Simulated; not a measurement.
**AlNi3: density, localisation and related maps**

```
Al Ni
1.0
     3.52615    0.00000    0.00000
     0.00000    3.52615    0.00000
     0.00000    0.00000    3.52615
Al Ni
1 3
Direct
  0.00000 0.00000 0.00000
  0.00000 0.50000 0.50000
  0.50000 0.00000 0.50000
  0.50000 0.50000 0.00000
```

Space group Pm-3m; a cell that goes back to a database of computed crystals (as listed there, or changed since), not necessarily the ambient phase; spin-polarised.

Computed with DFT r2SCAN, scalar-relativistic, plane waves, PAW.

The density is the valence pseudo-density of a PAW calculation; it isn't the true density close to the nuclei.

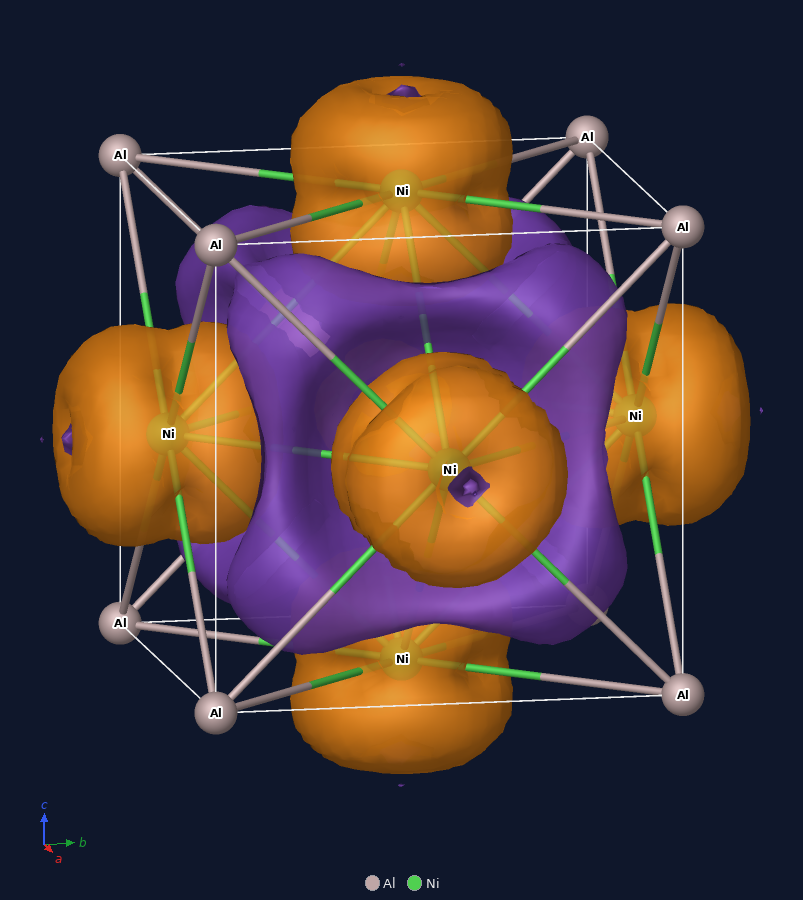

Figure 1. Isosurfaces of the spin density at +0.008 (orange) and −0.008 e/Å³ (purple), seen slightly off an axis. Sticks mark near contacts.

> Where is the spin, and how is it ordered?

The largest spin moments sit on Ni: +0.4 μB (×3) in one cell of 4 atoms: parallel main moments (a ferromagnetic arrangement) in this solution. The cell of the calculation (4 atoms) carries 0.9 μB of net spin moment.

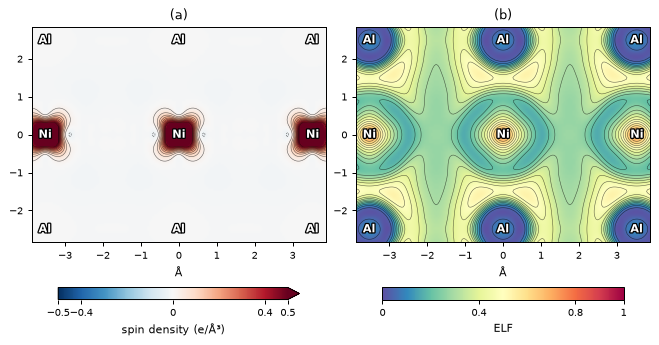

Figure 2. (a) magnetisation density (up minus down); (b) electron localisation function on the (101) plane of the conventional cell.

> What do the fields say about this system?

- The plane passes through Al and Ni nuclei.
- Al–Ni (2.49 Å): the ELF is about 0.40 at the midpoint.
- The features right at Ni lie inside the PAW spheres, where the map follows smoothed inner orbitals and isn't to be read closely.

> Does the calculation make it a metal, or give it a gap?

It is gapless in this calculation (a metal or semimetal).

Run time: a run of the r2SCAN cell relaxation behind this (4 atoms in its input) needed 2.1 min of wall time on one thread of Intel Xeon Platinum 8488C (Sapphire Rapids), with a peak memory of 0.67 GiB. Launch command: `dft run input.yaml --threads 1 --pin off --max-ram 2560MiB --backend cpu --events-out ev --progress --plain --runs-dir out`. The host was shared with other jobs. The program was a development build.
